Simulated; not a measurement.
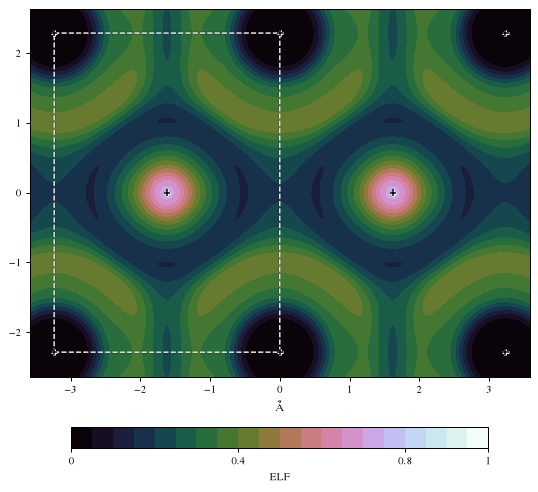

The ELF on a plane through atoms (crosses mark nuclei in the plane).

All numbers below come from an electronic-structure code, DFT r2SCAN, scalar-relativistic, plane waves, PAW.

Candidates:
A. AlNi, a = 2.86 Å, b = 2.86 Å, c = 2.87 Å, α = 90.00°, β = 90.00°, γ = 89.99°. Space group P4/mmm; a cell that goes back to a database of computed crystals (as listed there, or changed since), not necessarily the ambient phase; computed without spin polarisation.
B. NiSb, a = 3.23 Å, b = 3.23 Å, c = 3.23 Å, α = 90.00°, β = 90.00°, γ = 89.99°. Space group Pm-3m; computed without spin polarisation.

Q: Which system is this?

A: Candidate B: NiSb on the (101) plane of the conventional cell, which holds Sb and Ni. Ni–Sb (2.80 Å): the ELF is about 0.40 at the midpoint.

Of two timed runs behind this (r2SCAN cell relaxation), the shorter needed 2 min of wall time and the longer 2.4 min, on one thread of Intel Xeon Platinum 8259CL (Skylake/Cascade Lake) or Intel Xeon Platinum 8488C (Sapphire Rapids). Shared hosts; development build.
